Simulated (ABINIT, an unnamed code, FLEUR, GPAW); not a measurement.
Misses of the computed band gap against measured values for 6 crystals, in order of the measured value (1.68 to 8.68 eV). Calculated with ABINIT, the unnamed code, FLEUR, GPAW for static lattices; spin-orbit coupling is off unless named.

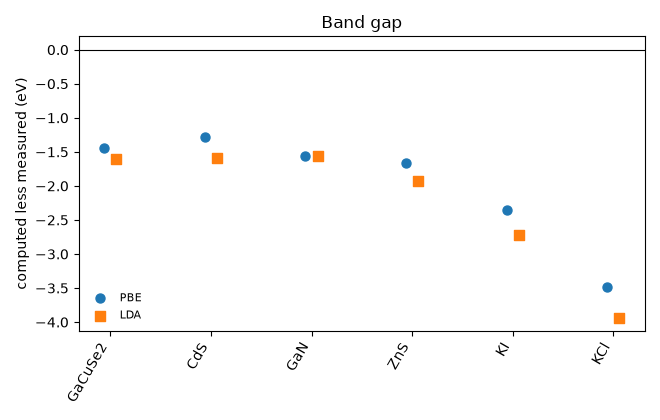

Q: Which level lies closest to the measurements, and where is the worst miss?

A: PBE lies closest. Mean absolute errors: PBE 1.97, LDA 2.22 eV; mean signed errors: PBE -1.97, LDA -2.22. The worst miss is LDA on KCl (-3.94). Measured values are compiled from printed reference works.
